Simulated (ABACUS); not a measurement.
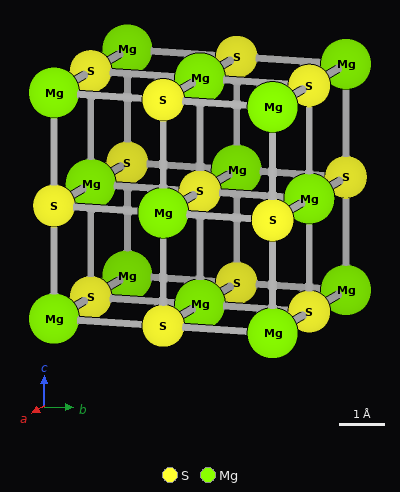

*The structure as given in the input (ball-and-stick view of the cell 4 times as large as that of the calculation, set on its symmetry axes, seen slightly off an axis).*

Near neighbours in the crystal (not all of them lie inside the picture): S has 6 Mg at 2.60 Å; Mg has 6 S at 2.60 Å.

# Electronic-structure run of MgS

- system: MgS (Fm-3m, 2 atoms in the cell)
- method: Kohn-Sham DFT of a periodic cell, PBE, SG15 ONCV 1.2 PBE, no spin polarisation (ABACUS 3.10.1)

The structure derives from an entry of the Crystallography Open Database. It belongs to a series of runs on one base structure; here: bands on the converged density.

The input
```
INPUT_PARAMETERS
suffix              MgS
calculation         nscf
basis_type          lcao
pseudo_dir          ./
orbital_dir         ./
symmetry            -1
dft_functional      pbe
ecutwfc             100.0
pseudo_rcut         7
nspin               1
nbands              18
ks_solver           genelpa
smearing_method     fd
smearing_sigma      0.00367493
scf_thr             1e-07
scf_nmax            100
mixing_type         broyden
mixing_beta         0.7
init_chg            file
out_band            1
```

File STRU
```
ATOMIC_SPECIES
S 32.0600 S_ONCV_PBE-1.2.upf
Mg 24.3050 Mg_ONCV_PBE-1.2.upf

NUMERICAL_ORBITAL
S_confined-atom_7au_2s2p1d.orb
Mg_confined-atom_8au_3s2p1d.orb

LATTICE_CONSTANT
1.8897261246

LATTICE_VECTORS
-2.6016500000 0.0000000000 2.6016500000
0.0000000000 2.6016500000 2.6016500000
-2.6016500000 2.6016500000 0.0000000000

ATOMIC_POSITIONS
Direct

S
0.0
1
0.5000000000 0.5000000000 0.5000000000 1 1 1

Mg
0.0
1
0.0000000000 0.0000000000 0.0000000000 1 1 1
```

File KPT
```
K_POINTS
12
Line
0.00000000 0.00000000 0.00000000 10 // G
0.50000000 0.00000000 0.50000000 10 // X
0.50000000 0.25000000 0.75000000 10 // W
0.37500000 0.37500000 0.75000000 10 // K
0.00000000 0.00000000 0.00000000 10 // G
0.50000000 0.50000000 0.50000000 10 // L
0.62500000 0.25000000 0.62500000 10 // U
0.50000000 0.25000000 0.75000000 10 // W
0.50000000 0.50000000 0.50000000 10 // L
0.37500000 0.37500000 0.75000000 1 // K
0.62500000 0.25000000 0.62500000 10 // U
0.50000000 0.00000000 0.50000000 1 // X
```

Run on 4 threads of Intel Xeon @ 2.50GHz (Skylake/Cascade Lake), 32 GiB of memory available, shared host.

Run as:
```bash
OMP_NUM_THREADS=1 mpirun -np 4 abacus > log
```

What the program printed
```
ABACUS v3.10.1

               Atomic-orbital Based Ab-initio Computation at UStc

 ------------------------------------------------------------------------------------

 READING GENERAL INFORMATION
                           global_out_dir = OUT.MgS/
                           global_in_card = INPUT
                               pseudo_dir = ./
                              orbital_dir = ./
                                    DSIZE = 4
                                    GSIZE = 1

 READING UNITCELL INFORMATION
                                    ntype = 2
                  lattice constant (Bohr) = 1.88973
              lattice constant (Angstrom) = 1

 READING ATOM TYPE 1
                               atom label = S
                      L=0, number of zeta = 2
                      L=1, number of zeta = 2
                      L=2, number of zeta = 1
             number of atom for this type = 1

 READING ATOM TYPE 2
                               atom label = Mg
                      L=0, number of zeta = 3
                      L=1, number of zeta = 2
                      L=2, number of zeta = 1
             number of atom for this type = 1

                        TOTAL ATOM NUMBER = 2
DIRECT COORDINATES
    atom                   x                   y                   z     mag                  vx                  vy                  vz
taud_S1            0.5000000000        0.5000000000        0.5000000000  0.0000        0.0000000000        0.0000000000        0.0000000000
taud_Mg1            0.0000000000        0.0000000000        0.0000000000  0.0000        0.0000000000        0.0000000000        0.0000000000

                          Volume (Bohr^3) = 237.669
                             Volume (A^3) = 35.2189

 Lattice vectors: (Cartesian coordinate: in unit of a_0)
             -2.60165                  +0            +2.60165
                   +0            +2.60165            +2.60165
             -2.60165            +2.60165                  +0
 Reciprocal vectors: (Cartesian coordinate: in unit of 2 pi/a_0)
            -0.192186           -0.192186           +0.192186
            +0.192186           +0.192186           +0.192186
            -0.192186           +0.192186           -0.192186
 The esolver type has been set to : ksdft_lcao

                PAO radial cut off (Bohr) = 7

 Read in pseudopotential file is S_ONCV_PBE-1.2.upf
                     pseudopotential type = NC
          exchange-correlation functional = PBE
                 nonlocal core correction = 0
                        valence electrons = 6
                                     lmax = 1
                           number of zeta = 0
                     number of projectors = 4
                           L of projector = 0
                           L of projector = 0
                           L of projector = 1
                           L of projector = 1
                PAO radial cut off (Bohr) = 7

 Read in pseudopotential file is Mg_ONCV_PBE-1.2.upf
                     pseudopotential type = NC
          exchange-correlation functional = PBE
                 nonlocal core correction = 0
                        valence electrons = 10
                                     lmax = 1
                           number of zeta = 0
                     number of projectors = 4
                           L of projector = 0
                           L of projector = 0
                           L of projector = 1
                           L of projector = 1
     initial pseudo atomic orbital number = 0

 SETUP THE ELECTRONS NUMBER
             electron number of element S = 6
       total electron number of element S = 6
            electron number of element Mg = 10
      total electron number of element Mg = 10
            AUTOSET number of electrons:  = 16
                           occupied bands = 8
                                   NLOCAL = 27
                                   NBANDS = 18
                                   NBANDS = 18
                                   NLOCAL = 27

%%%%%%%%%%%%%%%%%%%%%%%%%%%%%%%%%%%%%%%%%%%%%%%%%%%%%%%%%%%%%%%%%%%%%%%%%%%%%%%%%%%%%%%%%%%%%%%%%%%%%%%%%%
 Warning: the number of valence electrons in pseudopotential > 2 for Mg: [Ne] 3s2
 Pseudopotentials with additional electrons can yield (more) accurate outcomes, but may be less efficient.
 If you're confident that your chosen pseudopotential is appropriate, you can safely ignore this warning.
%%%%%%%%%%%%%%%%%%%%%%%%%%%%%%%%%%%%%%%%%%%%%%%%%%%%%%%%%%%%%%%%%%%%%%%%%%%%%%%%%%%%%%%%%%%%%%%%%%%%%%%%%%

 SETUP THE PLANE WAVE BASIS
 energy cutoff for charge/potential (unit:Ry) = 400
            fft grid for charge/potential = [ 45, 45, 45 ]
                        fft grid division = [ 3, 3, 3 ]
        big fft grid for charge/potential = [ 15, 15, 15 ]
                                     nbxx = 900
                                     nrxx = 24300

 SETUP PLANE WAVES FOR CHARGE/POTENTIAL
                    number of plane waves = 32143
                         number of sticks = 1345

 PARALLEL PW FOR CHARGE/POTENTIAL
     PROC   COLUMNS(POT)             PW
        1            337           8036
        2            337           8036
        3            336           8035
        4            335           8036
 --------------- sum -------------------
        4           1345          32143
                            number of |g| = 329
                                  max |g| = 36.1597
                                  min |g| = 0

----------- Double Check Mixing Parameters Begin ------------
mixing_type: broyden
mixing_beta: 0.7
mixing_gg0: 1
mixing_gg0_min: 0.1
mixing_ndim: 8
----------- Double Check Mixing Parameters End ------------

 SETUP K-POINTS
                                    nspin = 1
                                   nkstot = 102
K-POINTS DIRECT COORDINATES
 KPOINTS    DIRECT_X    DIRECT_Y    DIRECT_Z  WEIGHT
       1  0.00000000  0.00000000  0.00000000  1.0000
       2  0.05000000  0.00000000  0.05000000  1.0000
       3  0.10000000  0.00000000  0.10000000  1.0000
       4  0.15000000  0.00000000  0.15000000  1.0000
       5  0.20000000  0.00000000  0.20000000  1.0000
       6  0.25000000  0.00000000  0.25000000  1.0000
       7  0.30000000  0.00000000  0.30000000  1.0000
       8  0.35000000  0.00000000  0.35000000  1.0000
       9  0.40000000  0.00000000  0.40000000  1.0000
      10  0.45000000  0.00000000  0.45000000  1.0000
      11  0.50000000  0.00000000  0.50000000  1.0000
      12  0.50000000  0.02500000  0.52500000  1.0000
      13  0.50000000  0.05000000  0.55000000  1.0000
      14  0.50000000  0.07500000  0.57500000  1.0000
      15  0.50000000  0.10000000  0.60000000  1.0000
      16  0.50000000  0.12500000  0.62500000  1.0000
      17  0.50000000  0.15000000  0.65000000  1.0000
      18  0.50000000  0.17500000  0.67500000  1.0000
      19  0.50000000  0.20000000  0.70000000  1.0000
      20  0.50000000  0.22500000  0.72500000  1.0000
      21  0.50000000  0.25000000  0.75000000  1.0000
      22  0.48750000  0.26250000  0.75000000  1.0000
      23  0.47500000  0.27500000  0.75000000  1.0000
      24  0.46250000  0.28750000  0.75000000  1.0000
      25  0.45000000  0.30000000  0.75000000  1.0000
      26  0.43750000  0.31250000  0.75000000  1.0000
      27  0.42500000  0.32500000  0.75000000  1.0000
      28  0.41250000  0.33750000  0.75000000  1.0000
      29  0.40000000  0.35000000  0.75000000  1.0000
      30  0.38750000  0.36250000  0.75000000  1.0000
[... 72 further k points ...]

           k-point number in this process = 102
       minimum distributed K point number = 102

[... K-POINTS CARTESIAN COORDINATES: 102 rows ...]

[... K-POINTS DIRECT COORDINATES: 102 rows ...]

 SETUP PLANE WAVES FOR WAVE FUNCTIONS
     energy cutoff for wavefunc (unit:Ry) = 100
              fft grid for wave functions = [ 45, 45, 45 ]
                    number of plane waves = 4957
                         number of sticks = 379

 PARALLEL PW FOR WAVE FUNCTIONS
     PROC   COLUMNS(POT)             PW
        1             95           1240
        2             94           1238
        3             95           1240
        4             95           1239
 --------------- sum -------------------
        4            379           4957

 SET NONLOCAL PSEUDOPOTENTIAL PROJECTORS
 SET NONLOCAL PSEUDOPOTENTIAL PROJECTORS
 max number of nonlocal projetors among all species is 4

 -------------------------------------------
 NONSELF-CONSISTENT
 -------------------------------------------

 SETUP SEARCHING RADIUS FOR PROGRAM TO SEARCH ADJACENT ATOMS
                  longest orb rcut (Bohr) = 8
   longest nonlocal projector rcut (Bohr) = 2.54
                     search radius (Bohr) = 21.1
              searching radius is (Bohr)) = 21.1
         searching radius unit is (Bohr)) = 1.89
                         PeriodicBoundary = 1
                        Radius(unit:lat0) = 11.2
                                   glayer = [ 5, 5, 5 ]
                             glayer_minus = [ 4, 4, 4 ]

Find the coordinate range of the input atom(unit:lat0).
                                  min_tau = [ -23.4, -20.8, -20.8 ]
                                  max_tau = [ 20.8, 23.4, 23.4 ]
                                BoxNumber = [ 9, 9, 9 ]

 SETUP EXTENDED REAL SPACE GRID FOR GRID INTEGRATION
                          real space grid = [ 45, 45, 45 ]
                 big cell numbers in grid = [ 15, 15, 15 ]
             meshcell numbers in big cell = [ 3, 3, 3 ]
                        extended fft grid = [ 22, 22, 22 ]
                dimension of extened grid = [ 60, 60, 60 ]
                            UnitCellTotal = 125
              Atom number in sub-FFT-grid = 2
    Local orbitals number in sub-FFT-grid = 27
                                ParaV.nnr = 16660
                                 init_chg = file
 try to read charge from file
 Read in the charge density: OUT.MgS//MgS-CHARGE-DENSITY.restart

 LCAO ALGORITHM --------------- ION=   1  ELEC=   1--------------------------------
[... levels at 102 k points of this process ...]

 Density error is 0.00000000000
----------------------------------------------------------
     Energy           Rydberg                 eV
----------------------------------------------------------
 E_KohnSham     -129.3171344374      -1759.4498773813
 E_KS(sigma->0) -129.3171344374      -1759.4498773813
 E_Harris       -129.3171344374      -1759.4498773813
 E_band         -24.0896923244       -327.7570786793
 E_one_elec     -68.1368954359       -927.0500219591
 E_Hartree      34.0741082872        463.6020269744
 E_xc           -18.5408707626       -252.2614882531
 E_Ewald        -76.7134765261       -1043.7403941435
 E_entropy(-TS) -0.0000000000        -0.0000000000
 E_descf        0.0000000000         0.0000000000
 E_exx          0.0000000000         0.0000000000
 E_Fermi        0.5989359788         8.1489420486
----------------------------------------------------------

 charge density convergence is achieved
 final etot is -1759.4498774 eV
 EFERMI = 8.1489420486 eV

 STATE ENERGY(eV) AND OCCUPATIONS    NSPIN == 1
 1/102 kpoint (Cartesian) = 0.0000 0.0000 0.0000 (996 pws)
       1       -68.2472      0.0196078
       2       -34.9447      0.0196078
       3       -34.9447      0.0196078
       4       -34.9447      0.0196078
       5       -5.88331      0.0196078
       6        6.83687      0.0196078
       7        6.83687      0.0196078
       8        6.83687      0.0196078
       9        10.5552    2.46539e-23
      10        16.0815    2.46181e-71
      11        16.0815    2.46181e-71
      12        16.0815    2.46181e-71
      13        17.8515    1.03973e-86
      14        17.8515    1.03973e-86
      15        20.1772        0.00000
      16        20.1772        0.00000
      17        20.1772        0.00000
      18        30.0937        0.00000

 2/102 kpoint (Cartesian) = -0.019219 0.0000 0.0000 (985 pws)
       1       -68.2472      0.0196078
       2       -34.9449      0.0196078
       3       -34.9448      0.0196078
       4       -34.9448      0.0196078
       5       -5.85004      0.0196078
       6        6.62328      0.0196078
       7        6.77910      0.0196078
       8        6.77910      0.0196078
       9        10.7954    2.02069e-25
      10        15.9858    1.66983e-70
      11        16.1057    1.51557e-71
      12        16.1057    1.51557e-71
      13        17.1045    3.20455e-80
      14        17.8987    4.05008e-87
      15        20.3284        0.00000
      16        20.3284        0.00000
      17        20.9798        0.00000
      18        30.2027        0.00000

 3/102 kpoint (Cartesian) = -0.038437 0.0000 0.0000 (990 pws)
       1       -68.2472      0.0196078
       2       -34.9453      0.0196078
       3       -34.9450      0.0196078
       4       -34.9450      0.0196078
       5       -5.75193      0.0196078
       6        6.10992      0.0196078
       7        6.61904      0.0196078
       8        6.61904      0.0196078
       9        11.3808    1.66353e-30
      10        15.7140    3.83231e-68
      11        15.9380    4.34369e-70
      12        16.2222    1.47488e-72
      13        16.2222    1.47488e-72
      14        18.0374    2.52449e-88
      15        20.7488        0.00000
      16        20.7488        0.00000
      17        22.3258        0.00000
      18        30.5381        0.00000

 4/102 kpoint (Cartesian) = -0.057656 0.0000 0.0000 (1000 pws)
       1       -68.2471      0.0196078
       2       -34.9460      0.0196078
       3       -34.9452      0.0196078
       4       -34.9452      0.0196078
       5       -5.59410      0.0196078
       6        5.48286      0.0196078
       7        6.38891      0.0196078
       8        6.38891      0.0196078
       9        12.0416    3.02664e-36
      10        14.9548    1.50377e-61
      11        15.3076    1.29760e-64
      12        16.4868    7.42109e-75
      13        16.4868    7.42109e-75
      14        18.2595        0.00000
      15        21.3858        0.00000
      16        21.3858        0.00000
      17        23.6834        0.00000
      18        31.0757        0.00000

 5/102 kpoint (Cartesian) = -0.076874 0.0000 0.0000 (1002 pws)
       1       -68.2471      0.0196078
       2       -34.9469      0.0196078
       3       -34.9456      0.0196078
       4       -34.9456      0.0196078
       5       -5.38546      0.0196078
       6        4.84436      0.0196078
       7        6.12550      0.0196078
       8        6.12550      0.0196078
       9        12.2959    1.87384e-38
      10        14.5929    2.09513e-58
      11        14.8229    2.10252e-60
      12        16.8998    1.92014e-78
      13        16.8998    1.92014e-78
      14        18.5504        0.00000
      15        22.2024        0.00000
      16        22.2024        0.00000
      17        24.9580        0.00000
      18        31.6167        0.00000

 6/102 kpoint (Cartesian) = -0.096093 0.0000 0.0000 (1008 pws)
       1       -68.2470      0.0196078
       2       -34.9478      0.0196078
       3       -34.9460      0.0196078
       4       -34.9460      0.0196078
       5       -5.13924      0.0196078
       6        4.24179      0.0196078
       7        5.86046      0.0196078
       8        5.86046      0.0196078
       9        11.8071    3.29436e-34
      10        14.3184    5.06922e-56
      11        15.1545    2.77386e-63
      12        17.4295    4.81036e-83
      13        17.4295    4.81036e-83
      14        18.8880        0.00000
      15        23.1263        0.00000
      16        23.1263        0.00000
      17        26.1079        0.00000
      18        31.4895        0.00000

[... levels at 96 further k points ...]

 --------------------------------------------
 !FINAL_ETOT_IS -1759.449877381319 eV
 --------------------------------------------

 Output bands in file: OUT.MgS/BANDS_1.dat
```

Key numbers

```csv
quantity,value
outcome,converged
space group (tolerance 0.01 Å),Fm-3m (225)
electrons treated,16
Fermi energy of the self-consistent step,8.541 eV
gap on the band path,2.68 eV
wall time,0.94 s (CPU time 3.4 s)
peak memory,0.4 GiB
```

Remarks

Points of doubt noted for this run: home made orbitals.
